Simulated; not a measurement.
## Electronic structure of LuZn17O18 (cell charge +1, with a compensating background) (cell with a defect) in real space

```
Lu Zn O
1.0
     0.00000    5.68007    5.29318
    -4.91908   -2.84003    5.29318
     4.91908   -2.84003    5.29318
Lu Zn O
1 17 18
Direct
  0.27364 0.60697 0.60697
  0.61744 0.61176 0.27253
  0.27842 0.27253 0.95078
  0.27842 0.95078 0.27253
  0.61744 0.27253 0.61176
  0.93920 0.61176 0.95078
  0.94721 0.28054 0.28054
  0.61345 0.94678 0.94678
  0.93920 0.95078 0.61176
  0.22091 0.55424 0.21161
  0.55963 0.55416 0.89296
  0.22091 0.21161 0.55424
  0.22083 0.89296 0.89296
  0.55849 0.22327 0.22327
  0.87828 0.55424 0.55424
  0.88993 0.22327 0.89182
  0.55963 0.89296 0.55416
  0.88993 0.89182 0.22327
  0.40645 0.73979 0.73979
  0.73598 0.73955 0.40257
  0.40622 0.40257 0.06931
  0.40622 0.06931 0.40257
  0.73598 0.40257 0.73955
  0.06924 0.73955 0.06931
  0.07616 0.40949 0.40949
  0.73889 0.07222 0.07222
  0.06924 0.06931 0.73955
  0.35212 0.68546 0.33296
  0.68082 0.68441 0.01415
  0.35212 0.33296 0.68546
  0.35107 0.01415 0.01415
  0.68375 0.35043 0.35043
  0.99962 0.68546 0.68546
  0.01710 0.35043 0.01708
  0.68082 0.01415 0.68441
  0.01710 0.01708 0.35043
```

These are results of an electronic-structure code, DFT PBE, scalar-relativistic, plane waves, PAW, not measurements.

The density is the valence pseudo-density of a PAW calculation; it isn't the true density close to the nuclei.

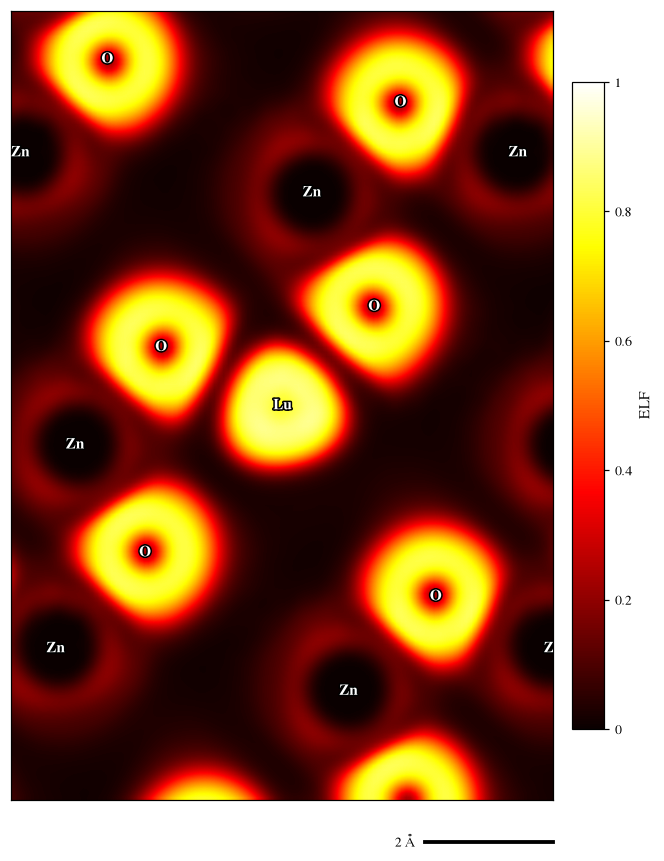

Figure 1. ELF on the (11̄0) plane of the calculation cell.

Describe what can be read from this map.

- Atoms in the plane: Lu, Zn and O.
- Zn–O (1.99 Å): the ELF peaks at about 0.85 in the valence shell of O, 0.6 Å from its nucleus, and is about 0.25 at the midpoint: no shared electron pair shows on this line.
- Lu–O (2.11 Å): the ELF peaks at about 0.85 in the valence shell of O, 0.6 Å from its nucleus, and drops to about 0.15 between the two atoms; no localised pair shows between them.
- Zn–O (2.00 Å): the ELF peaks at about 0.85 in the valence shell of O, 0.6 Å from its nucleus, and is about 0.25 at the midpoint (no shared electron pair shows on this line).
- Zn–O (2.05 Å): the ELF peaks at about 0.85 in the valence shell of O, 0.6 Å from its nucleus, and is about 0.20 at the midpoint: no localised pair shows between them.
- The features right at Lu lie inside the PAW spheres, where the map follows smoothed inner orbitals and isn't to be read closely.

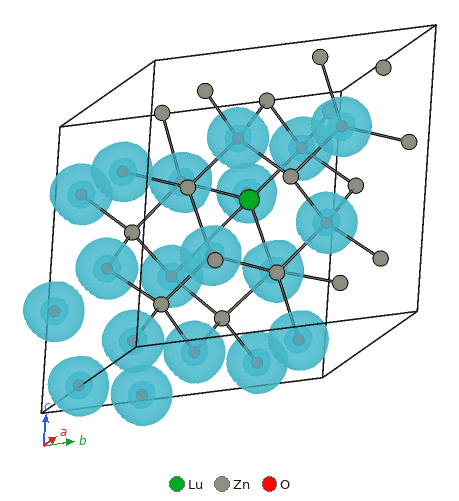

Figure 2. Isosurface of the electron localisation function at 0.7 (cyan), seen at an oblique angle. Core shells and regions of very low density are left out. Sticks mark near contacts.

Describe the localisation domains.

The ELF exceeds this value in 18 regions wrapped around O (the valence shell of each), counted in one cell of 36 atoms. Any copies at cell faces, edges or corners count once.


Zn–O (1.96 Å): the ELF peaks at about 0.85 in the valence shell of O, 0.6 Å from its nucleus, and is about 0.25 at the midpoint; no localised pair shows between them. Lu–O (2.10 Å): the ELF peaks at about 0.85 in the valence shell of O, 0.6 Å from its nucleus, and drops to about 0.15 between the two atoms: no shared electron pair shows on this line.

Does the calculation make it a metal, or give it a gap?

It is gapped, with a Kohn–Sham gap of 2.1 eV on the k-point mesh (the band edges may lie off the mesh, which would make the gap smaller).

Cost: the PBE relaxation behind this (36 atoms in its input) took 18 s of wall time on 8 threads of Arm Neoverse V1, with a peak memory of 1.3 GiB. The command was `dft run input.yaml --threads 8 --pin off --max-ram 16384MiB --backend cpu --events-out ev --progress --plain --runs-dir out`. The host was shared with other jobs. The program was a development build.
